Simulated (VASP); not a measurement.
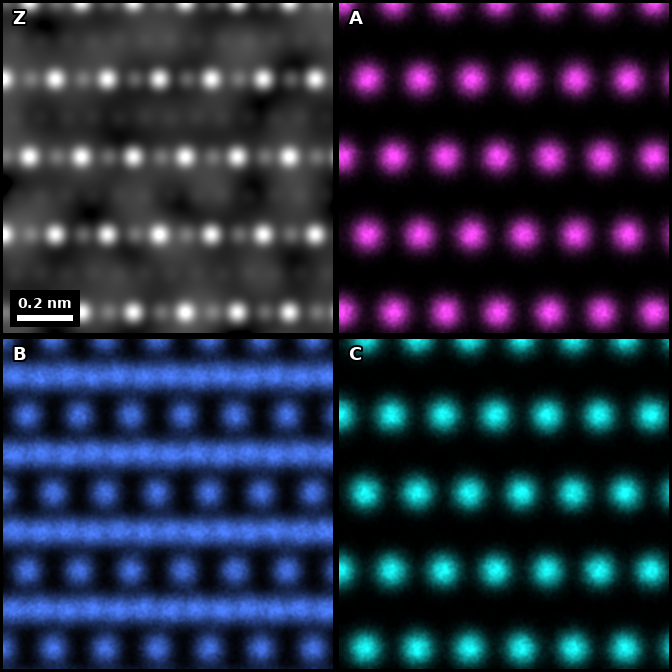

BaTiO3 (R3m, No. 160) along [121]. Panel Z: Simulation: incoherent imaging, intensity Z^1.7 per atom, probe width 0.52 Å, thin sample. The probe carries 15 % of its weight in a tail 2.5 times as wide. The display is stretched by a gamma of 0.65; percentages refer to the linear signal. The speckle of an amorphous layer was added. The other panels are simulated element maps (the number of atoms of one element along the beam, blurred by 0.9 Å, with counting noise; each on its own scale, no channelling). Structure used: an entry of the Crystallography Open Database, as set up for an electronic-structure calculation.

Space group R3m:H (No. 160). a = 5.655 Å, b = 5.655 Å, c = 6.955 Å, α = 90.00°, β = 90.00°, γ = 120.00°
```csv
atom,site,symmetry,x,y,z
Ba,3a,3m,0.0000,0.0000,0.0000
Ti,3a,3m,0.3333,0.6667,0.1512
O,9b,.m,0.4970,0.5030,0.0116
```

### Which element does each lettered map show?

A: Ti, B: O, C: Ba. The projected cell (1.89 × 2.98 Å, 108°) holds 4 columns: 2 of O, 1 of Ba and 1 of Ti + O. Columns shared by several elements: Ti + O.

Cost: the PBEsol single point behind this (5 atoms in its input) took 68 s (wall time) on 2 MPI ranks of Intel Xeon Platinum 8375C (Ice Lake). The command was `mpirun -np 2 vasp_std > vasp.out`. The host was shared with other jobs.
